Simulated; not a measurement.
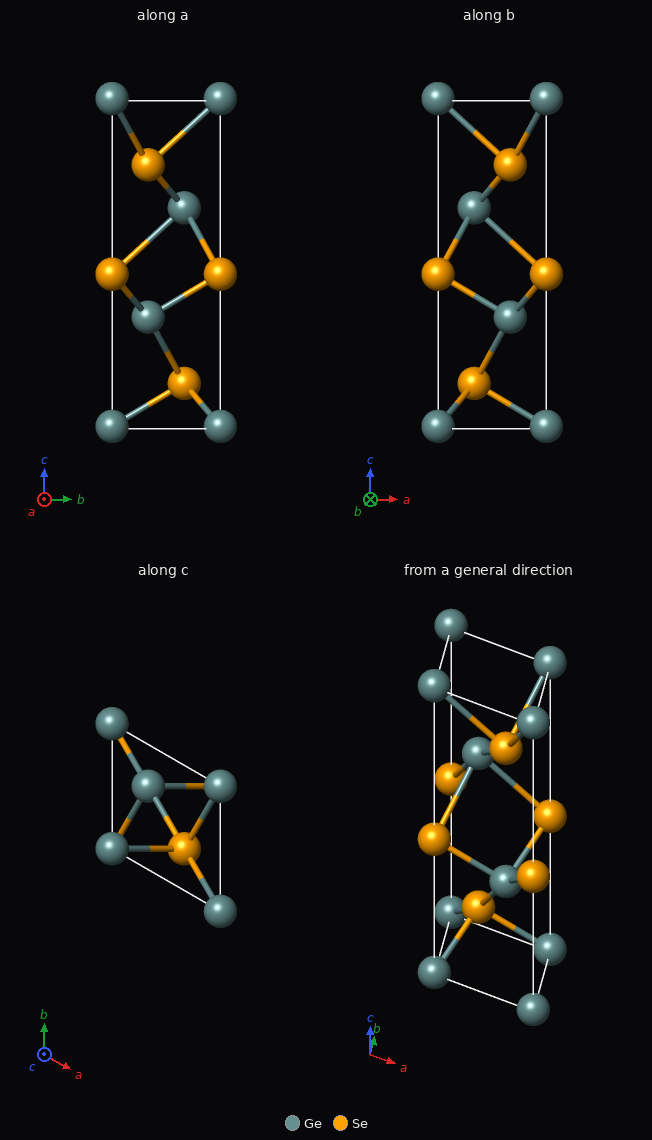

Drawn in the ball-and-stick manner and seen along the a axis, along the b axis, along the c axis and from a general direction. The wireframe shows the conventional unit cell.

Pairs joined by sticks: Ge–Se up to 3.12 Å (cut-off distances).

> Determine the stoichiometry.

GeSe. The cell holds 3 Ge, 3 Se, counting shared atoms by their share.

> To which lattice type does it belong?

Rhombohedral (trigonal R) lattice; the crystal system is trigonal.

> Identify the space group.

R3m (No. 160), with Ge on 3a and Se on 3a.

Origin of the cell: a structure listed in the Materials Project, with elements exchanged, so it need not be a known form of the compound. The geometry was optimised with the program, DFT PBE, scalar-relativistic, plane waves, PAW.

Timing: the PBE cell relaxation behind this (2 atoms in its input) took 54 s (wall time) on 2 threads of Arm Neoverse V1, with a peak memory of 0.5 GiB. The host was shared, so the time is rough. The program was a development build.
